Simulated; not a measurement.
```xyz
33
Lattice="-5.4423 -5.4423 5.4423 5.4423 5.4423 5.4423 -5.4423 5.4423 -5.4423" Properties=species:S:1:pos:R:3 pbc="T T T"
Zn    0.0241    2.7212    2.7212
Zn    0.0626    0.0626    5.3797
Zn    2.7212    2.7212    5.4183
Zn   -5.4664    2.7212    2.7212
Zn   -2.7212    5.4423    2.7212
Zn   -5.4423    2.7212   -2.7212
Zn    0.0626    5.3797    0.0626
Zn   -2.7212    2.7212    5.4423
Zn   -5.5049    0.0626    0.0626
Zn   -2.7212    2.7212    0.0000
Zn    2.7212    5.4183    2.7212
Zn   -5.4423   -2.7212    2.7212
Zn   -2.7212    0.0000    2.7212
Zn    5.3797    5.3797    5.3797
Zn   -2.7212   -2.7212    5.4664
Zn   -2.7212    5.4664   -2.7212
S     1.2817    1.2817    1.2817
S    -4.0652    4.0831   -1.3771
S    -1.2817    6.7240   -1.2817
S    -4.0831    1.3771    1.3771
S    -1.3592    4.0652    1.3771
S     1.3771    6.8015    1.3771
S    -4.0652   -1.3771    4.0831
S    -1.3592    1.3771    4.0652
S     1.2817    4.1606    4.1606
S     4.0652    6.8015    4.0652
S    -1.2817   -1.2817    6.7240
S     1.3771    1.3771    6.8015
S     4.0652    4.0652    6.8015
S    -4.0831    4.0652    4.0652
S    -6.8194    1.3771   -1.3592
S    -6.8194   -1.3592    1.3771
N     2.7212    2.7212    2.7212
```

Spin-polarised.

Computed with DFT PBE, scalar-relativistic, plane waves, PAW.

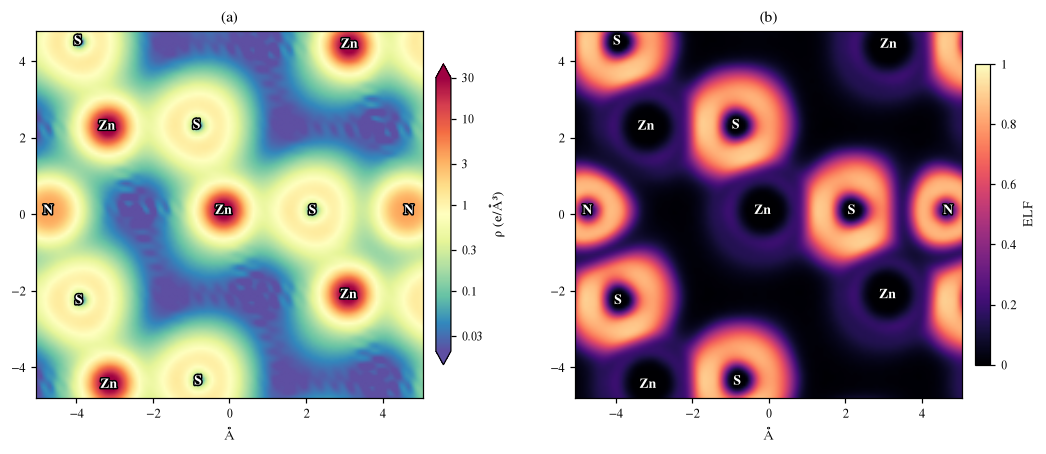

Zn₁₆S₁₆N (cell with a defect). (a) valence charge density (pseudo); (b) ELF on the (100) plane of the calculation cell.

In a PAW calculation such maps are meaningful between the atoms, not at the nuclei.

What do the fields say about this system?

Answer. The plane passes through Zn, S and N nuclei.
Zn–S (2.33 Å): the density is about 0.51 e/Å³ at the midpoint; the ELF peaks at about 0.90 in the valence shell of S, 0.8 Å from its nucleus, and is about 0.55 at the midpoint.
S–N (2.49 Å): ρ is about 0.28 e/Å³ halfway; the ELF is about 0.20 at the midpoint; no shared electron pair shows on this line.
Zn–N (2.70 Å): ρ is about 0.15 e/Å³ halfway; the ELF is about 0.10 at the midpoint: no localised pair shows between them.
Zn–S (2.39 Å): ρ is about 0.45 e/Å³ halfway; the ELF peaks at about 0.90 in the valence shell of S, 0.9 Å from its nucleus, and is about 0.55 at the midpoint.
The density dies away to nearly zero in the voids.

Run time: the PBE relaxation behind this (33 atoms in its input) took 5.9 min on 4 threads of Arm Neoverse N1, with a peak memory of 2.7 GiB. Launch command: `dft run input.yaml --threads 4 --pin off --max-ram 8192MiB --backend cpu --events-out ev --progress --plain --runs-dir out`. The host was shared, so the time is rough. The program was a development build.
